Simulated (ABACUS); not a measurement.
**Geometry relaxation of Zr (part 2 of 2)**

Zr (Im-3m, 1 atom in the cell); Kohn-Sham DFT of a periodic cell, RPBE, SG15 ONCV 1.2 PBE, no spin polarisation (ABACUS 3.10.1); cutoff 897.98 eV, 7×7×7 k-mesh, fermi-dirac of 0.05 eV. The structure derives from an entry of the Crystallography Open Database. It belongs to a series of runs on one base structure; here: functional = RPBE.

Geometry of the input (Å; fractional positions):
```
-1.8100  1.8100  1.8100
1.8100  -1.8100  1.8100
1.8100  1.8100  -1.8100
Zr 0.0000  0.0000  0.0000
```

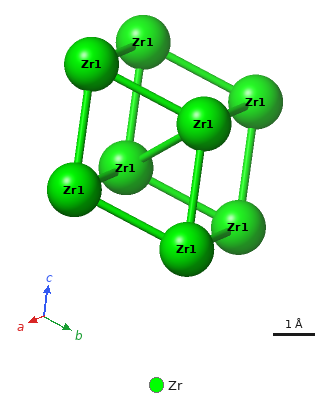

Fig. 1: The geometry at step 1 of the log (ball-and-stick view of the cell of the calculation, seen slightly off an axis; atoms are numbered from 1 in the order of the input).

**What the program printed, continued**
```
----------------------------------------------------------
 E_KohnSham     -94.8900500567       -1291.0453642761
 E_Harris       -96.0785851721       -1307.2162141185
 E_Fermi        1.0167487184         13.8335760048
----------------------------------------------------------

 PW ALGORITHM --------------- ION=   1  ELEC=   2--------------------------------

 Density error is 0.000507286835862
                          Error Threshold = 0.000307084121202
----------------------------------------------------------
     Energy           Rydberg                 eV
----------------------------------------------------------
 E_KohnSham     -94.8981214177       -1291.1551807767
 E_Harris       -94.8046601775       -1289.8835753678
 E_Fermi        0.9929656807         13.5099911755
----------------------------------------------------------

 PW ALGORITHM --------------- ION=   1  ELEC=   3--------------------------------

 Density error is 4.33144845958e-05
                          Error Threshold = 4.22739029885e-06
----------------------------------------------------------
     Energy           Rydberg                 eV
----------------------------------------------------------
 E_KohnSham     -94.8982309514       -1291.1566710586
 E_Harris       -94.9080384455       -1291.2901088617
 E_Fermi        0.9946410189         13.5327853218
----------------------------------------------------------

 PW ALGORITHM --------------- ION=   1  ELEC=   4--------------------------------

 Density error is 4.30904596634e-07
                          Error Threshold = 3.60954038298e-07
----------------------------------------------------------
     Energy           Rydberg                 eV
----------------------------------------------------------
 E_KohnSham     -94.8982349973       -1291.1567261063
 E_Harris       -94.8989142909       -1291.1659683703
 E_Fermi        0.9942743309         13.5277962755
----------------------------------------------------------

 PW ALGORITHM --------------- ION=   1  ELEC=   5--------------------------------

 Density error is 1.18120564079e-07
                          Error Threshold = 3.59087163861e-09
----------------------------------------------------------
     Energy           Rydberg                 eV
----------------------------------------------------------
 E_KohnSham     -94.8982350893       -1291.1567273586
 E_Harris       -94.8987686773       -1291.1639871958
 E_Fermi        0.9942834928         13.5279209293
----------------------------------------------------------

 PW ALGORITHM --------------- ION=   1  ELEC=   6--------------------------------

 Density error is 7.73153934377e-09
                          Error Threshold = 9.84338033996e-10
----------------------------------------------------------
     Energy           Rydberg                 eV
----------------------------------------------------------
 E_KohnSham     -94.8982351014       -1291.1567275220
 E_KS(sigma->0) -94.8970285359       -1291.1403113573
 E_Harris       -94.8978035613       -1291.1508561182
 E_band         -7.3567015245        -100.0930592183
 E_one_elec     -20.9314711371       -284.7872749866
 E_Hartree      14.4737917790        196.9260398602
 E_xc           -11.8317574217       -160.9793182894
 E_Ewald        -76.6063851907       -1042.2833417767
 E_entropy(-TS) -0.0024131308        -0.0328323294
 E_descf        0.0000000000         0.0000000000
 E_exx          0.0000000000         0.0000000000
 E_Fermi        0.9942845294         13.5279350334
----------------------------------------------------------

 charge density convergence is achieved
 final etot is -1291.1567275 eV
 EFERMI = 13.527935033 eV

 STATE ENERGY(eV) AND OCCUPATIONS    NSPIN == 1
[... levels at 5 further k points ...]

------------------------------------------------------------------------------------------
 TOTAL-FORCE (eV/Angstrom)
------------------------------------------------------------------------------------------
                       Zr1         0.0000000000         0.0000000000         0.0000000000
------------------------------------------------------------------------------------------

----------------------------------------------------------------
 TOTAL-STRESS (KBAR)
----------------------------------------------------------------
         1.5608443633        -0.0000000000        -0.0000000000
        -0.0000000000         1.5608443633         0.0000000000
         0.0000000000         0.0000000000         1.5608443633
----------------------------------------------------------------
 TOTAL-PRESSURE: 1.560844 KBAR

 Largest gradient in force is 0.000000 eV/A.
 Threshold is 0.010000 eV/A.

 Largest gradient in stress is 1.560844 kbar.
 Threshold is 0.500000 kbar.

 Relaxation is not converged yet!
DIRECT COORDINATES
    atom                   x                   y                   z     mag                  vx                  vy                  vz
taud_Zr1            0.0000000000        0.0000000000        0.0000000000  0.0000        0.0000000000        0.0000000000        0.0000000000

                          Volume (Bohr^3) = 160.618934
                             Volume (A^3) = 23.801242

 Lattice vectors: (Cartesian coordinate: in unit of a_0)
            -1.812091           +1.812091           +1.812091
            +1.812091           -1.812091           +1.812091
            +1.812091           +1.812091           -1.812091
 Reciprocal vectors: (Cartesian coordinate: in unit of 2 pi/a_0)
            +0.000000           +0.275924           +0.275924
            +0.275924           +0.000000           +0.275924
            +0.275924           +0.275924           +0.000000

 -------------------------------------------
 STEP OF RELAXATION : 2
 -------------------------------------------

[... set-up of the moved cell ...]

 PW ALGORITHM --------------- ION=   2  ELEC=   1--------------------------------
 Notice: Threshold on eigenvalues was too large.
 hsover_error=0.120000 > DRHO=0.000001
 Origin diag ethr = 0.010000
 New diag ethr = 0.000000

 Density error is 0.000000592650
                          Error Threshold = 0.000000006044
----------------------------------------------------------
     Energy           Rydberg                 eV
----------------------------------------------------------
 E_KohnSham     -94.8982350205       -1291.1567264219
 E_Harris       -94.9023392203       -1291.2125669246
 E_Fermi        0.9903001573         13.4737248696
----------------------------------------------------------

 PW ALGORITHM --------------- ION=   2  ELEC=   2--------------------------------

 Density error is 0.000000014004
                          Error Threshold = 0.000000004939
----------------------------------------------------------
     Energy           Rydberg                 eV
----------------------------------------------------------
 E_KohnSham     -94.8982351293       -1291.1567279016
 E_Harris       -94.8979602093       -1291.1529874243
 E_Fermi        0.9902092233         13.4724876488
----------------------------------------------------------

 PW ALGORITHM --------------- ION=   2  ELEC=   3--------------------------------

 Density error is 0.000000001820
                          Error Threshold = 0.000000000117
----------------------------------------------------------
     Energy           Rydberg                 eV
----------------------------------------------------------
 E_KohnSham     -94.8982351327       -1291.1567279487
 E_KS(sigma->0) -94.8970324886       -1291.1403651361
 E_Harris       -94.8983086897       -1291.1577287431
 E_band         -7.4091901921        -100.8072041782
 E_one_elec     -21.0571575267       -286.4973260471
 E_Hartree      14.5079761785        197.3911424760
 E_xc           -11.8286685720       -160.9372923333
 E_Ewald        -76.5179799242       -1041.0805264193
 E_entropy(-TS) -0.0024052882        -0.0327256250
 E_descf        0.0000000000         0.0000000000
 E_exx          0.0000000000         0.0000000000
 E_Fermi        0.9902132279         13.4725421349
----------------------------------------------------------

 charge density convergence is achieved
 final etot is -1291.15672794866 eV
 EFERMI = 13.47254213494 eV

 STATE ENERGY(eV) AND OCCUPATIONS    NSPIN == 1
[... levels at 5 further k points ...]

------------------------------------------------------------------------------------------
 TOTAL-FORCE (eV/Angstrom)
------------------------------------------------------------------------------------------
                       Zr1         0.0000000000         0.0000000000         0.0000000000
------------------------------------------------------------------------------------------

----------------------------------------------------------------
 TOTAL-STRESS (KBAR)
----------------------------------------------------------------
        -1.2741327830         0.0000000000         0.0000000000
         0.0000000000        -1.2741327830        -0.0000000000
        -0.0000000000        -0.0000000000        -1.2741327830
----------------------------------------------------------------
 TOTAL-PRESSURE: -1.274133 KBAR

 Largest gradient in force is 0.000000 eV/A.
 Threshold is 0.010000 eV/A.

 Largest gradient in stress is 1.274133 kbar.
 Threshold is 0.500000 kbar.

 Relaxation is not converged yet!
DIRECT COORDINATES
    atom                   x                   y                   z     mag                  vx                  vy                  vz
taud_Zr1            0.0000000000        0.0000000000        0.0000000000  0.0000        0.0000000000        0.0000000000        0.0000000000

                          Volume (Bohr^3) = 160.329758
                             Volume (A^3) = 23.758390

 Lattice vectors: (Cartesian coordinate: in unit of a_0)
            -1.811003           +1.811003           +1.811003
            +1.811003           -1.811003           +1.811003
            +1.811003           +1.811003           -1.811003
 Reciprocal vectors: (Cartesian coordinate: in unit of 2 pi/a_0)
            +0.000000           +0.276090           +0.276090
            +0.276090           +0.000000           +0.276090
            +0.276090           +0.276090           +0.000000

 -------------------------------------------
 STEP OF RELAXATION : 3
 -------------------------------------------

[... set-up of the moved cell ...]

 PW ALGORITHM --------------- ION=   3  ELEC=   1--------------------------------
 Notice: Threshold on eigenvalues was too large.
 hsover_error=0.120000 > DRHO=0.000001
 Origin diag ethr = 0.010000
 New diag ethr = 0.000000

 Density error is 0.000001350169
                          Error Threshold = 0.000000011778
----------------------------------------------------------
     Energy           Rydberg                 eV
----------------------------------------------------------
 E_KohnSham     -94.8982360655       -1291.1567406404
 E_Harris       -94.8920828048       -1291.0730212336
 E_Fermi        0.9921962389         13.4995223836
----------------------------------------------------------

 PW ALGORITHM --------------- ION=   3  ELEC=   2--------------------------------

 Density error is 0.000000034274
                          Error Threshold = 0.000000011251
----------------------------------------------------------
     Energy           Rydberg                 eV
----------------------------------------------------------
 E_KohnSham     -94.8982363166       -1291.1567440566
 E_Harris       -94.8986878440       -1291.1628874016
 E_Fermi        0.9923329103         13.5013818927
----------------------------------------------------------

 PW ALGORITHM --------------- ION=   3  ELEC=   3--------------------------------

 Density error is 0.000000004274
                          Error Threshold = 0.000000000286
----------------------------------------------------------
     Energy           Rydberg                 eV
----------------------------------------------------------
 E_KohnSham     -94.8982363244       -1291.1567441622
 E_KS(sigma->0) -94.8970315904       -1291.1403529154
 E_Harris       -94.8981158485       -1291.1551050037
 E_band         -7.3818634581        -100.4354048886
 E_one_elec     -20.9917242582       -285.6070607567
 E_Hartree      14.4901161469        197.1481442796
 E_xc           -11.8302629846       -160.9589854289
 E_Ewald        -76.5639557605       -1041.7060597624
 E_entropy(-TS) -0.0024094680        -0.0327824937
 E_descf        0.0000000000         0.0000000000
 E_exx          0.0000000000         0.0000000000
 E_Fermi        0.9923262936         13.5012918682
----------------------------------------------------------

 charge density convergence is achieved
 final etot is -1291.15674416223 eV
 EFERMI = 13.50129186824 eV

 STATE ENERGY(eV) AND OCCUPATIONS    NSPIN == 1
 1/5 kpoint (Cartesian) = 0.00000 0.00000 0.00000 (1481 pws)
       1     -35.165855       0.005831
       2     -12.714876       0.005831
       3     -12.714876       0.005831
       4     -12.714876       0.005831
       5       8.137540       0.005831
       6      14.573291       0.000000
       7      14.573291       0.000000
       8      14.573291       0.000000
       9      16.977372       0.000000
      10      16.977372       0.000000

 2/5 kpoint (Cartesian) = 0.03944 -0.03944 0.00000 (1457 pws)
       1     -35.140257       0.069971
       2     -12.892208       0.069971
       3     -12.769679       0.069971
       4     -12.716022       0.069971
       5       8.784529       0.069971
       6      14.168521       0.000000
       7      14.364279       0.000000
       8      15.216484       0.000000
       9      16.533010       0.000000
      10      16.990916       0.000000

 3/5 kpoint (Cartesian) = 0.07888 -0.07888 0.00000 (1456 pws)
       1     -35.082214       0.069971
       2     -13.273770       0.069971
       3     -12.890514       0.069971
       4     -12.718733       0.069971
       5      10.184654       0.069971
       6      13.411266       0.060050
       7      13.813361       0.000136
       8      16.649662       0.000000
       9      16.986245       0.000000
      10      17.175642       0.000000

 4/5 kpoint (Cartesian) = 0.11832 -0.11832 0.00000 (1458 pws)
       1     -35.035133       0.069971
       2     -13.564934       0.069971
       3     -12.985187       0.069971
       4     -12.721016       0.069971
       5      10.743688       0.069971
       6      12.905188       0.069970
       7      14.603197       0.000000
       8      16.971194       0.000000
       9      17.531288       0.000000
      10      19.124496       0.000000

 5/5 kpoint (Cartesian) = 0.03944 0.03944 -0.07888 (1450 pws)
       1     -35.098404       0.139942
       2     -13.152458       0.139942
       3     -12.837752       0.139942
       4     -12.756711       0.139942
       5       9.881061       0.139942
       6      13.677043       0.004043
       7      13.735323       0.001286
       8      16.217471       0.000000
       9      16.551232       0.000000
      10      17.327482       0.000000

------------------------------------------------------------------------------------------
 TOTAL-FORCE (eV/Angstrom)
------------------------------------------------------------------------------------------
                       Zr1         0.0000000000         0.0000000000         0.0000000000
------------------------------------------------------------------------------------------

----------------------------------------------------------------
 TOTAL-STRESS (KBAR)
----------------------------------------------------------------
         0.0654418878        -0.0000000000        -0.0000000000
        -0.0000000000         0.0654418878         0.0000000000
         0.0000000000         0.0000000000         0.0654418878
----------------------------------------------------------------
 TOTAL-PRESSURE: 0.065442 KBAR

 Largest gradient in force is 0.000000 eV/A.
 Threshold is 0.010000 eV/A.

 Largest gradient in stress is 0.065442 kbar.
 Threshold is 0.500000 kbar.

 Relaxation is converged!

 --------------------------------------------
 !FINAL_ETOT_IS -1291.1567441622250954 eV
 --------------------------------------------
```

**Trajectory as extended XYZ (Å, eV, eV/Å), 3 frames, from step=0 to step=2**
```
1
Lattice="-1.8100 1.8100 1.8100 1.8100 -1.8100 1.8100 1.8100 1.8100 -1.8100" Properties=species:S:1:pos:R:3:forces:R:3 step=0 energy=-1291.15673 pressure_GPa=0.16
Zr    0.0000    0.0000    0.0000    0.0000   0.0000   0.0000
1
Lattice="-1.8121 1.8121 1.8121 1.8121 -1.8121 1.8121 1.8121 1.8121 -1.8121" Properties=species:S:1:pos:R:3:forces:R:3 step=1 energy=-1291.15673 pressure_GPa=-0.13
Zr    0.0000    0.0000    0.0000    0.0000   0.0000   0.0000
1
Lattice="-1.8110 1.8110 1.8110 1.8110 -1.8110 1.8110 1.8110 1.8110 -1.8110" Properties=species:S:1:pos:R:3:forces:R:3 step=2 energy=-1291.15674 pressure_GPa=0.01
Zr    0.0000    0.0000    0.0000    0.0000   0.0000   0.0000
```

**Results in brief**

| quantity | value |
| --- | --- |
| outcome | converged |
| space group (tolerance 0.01 Å) | Im-3m (229) |
| electrons treated | 12 |
| free energy | −1291.1567 eV |
| Fermi energy | 13.501 eV |
| gap on the k-point mesh | none (metallic) |
| pressure | 0.01 GPa |
| final volume | 23.76 Å³ |
| largest force (length of the vector) at the end | under 0.001 eV/Å |
| final cell | a = 3.137 Å, b = 3.137 Å, c = 3.137 Å, α = 109.47°, β = 109.47°, γ = 109.47° |
| wall time | 4.5 s (CPU time 14 s) |
| peak memory | 0.36 GiB |

Hardware used: 4 MPI ranks of Intel Xeon Platinum 8375C (Ice Lake). The host was shared with other jobs.
